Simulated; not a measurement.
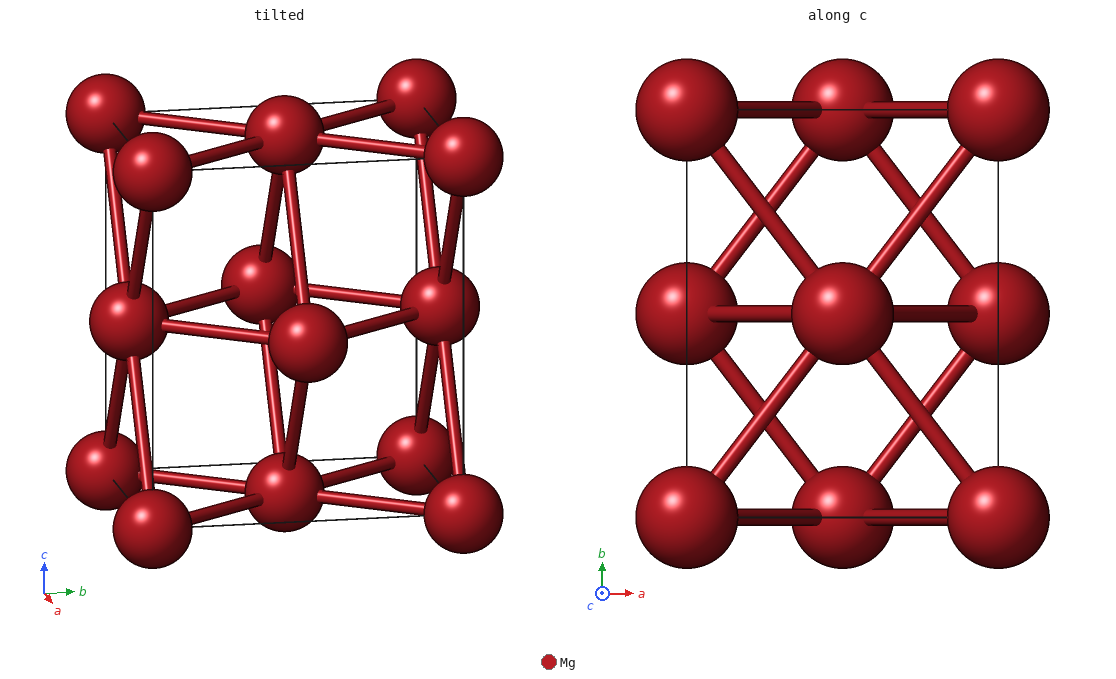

This ball-and-stick model is shown slightly off an axis and along the c axis. Atoms at the boundary of the conventional unit cell (the box) are drawn once for each face, edge or corner they touch.

Mg, space group Fmmm (No. 69), a = 3.55 Å, b = 4.64 Å, c = 5.39 Å, α = 90.00°, β = 90.00°, γ = 90.00°.

Theory: DFT LDA, scalar-relativistic, plane waves, PAW. Numerical settings: a basis cut at 420 eV, k-points about 0.15 Å⁻¹ apart, Gaussian smearing of 0.15 eV, no spin polarisation.

What is the electronic character?

Answer. No gap: in this calculation bands cross the Fermi level.

State the hydrostatic pressure.

Answer. The computed pressure is -0.1 GPa, close to zero. The stress isn't hydrostatic: its largest component is 4.8 GPa in size.

Its origin is a structure listed in the Materials Project. The cell was then strained or its atoms displaced on purpose. It went into a calculation with the program.

Timing: the LDA single point behind this took 10 s (wall time) on one thread (processor not recorded). The program was a development build.
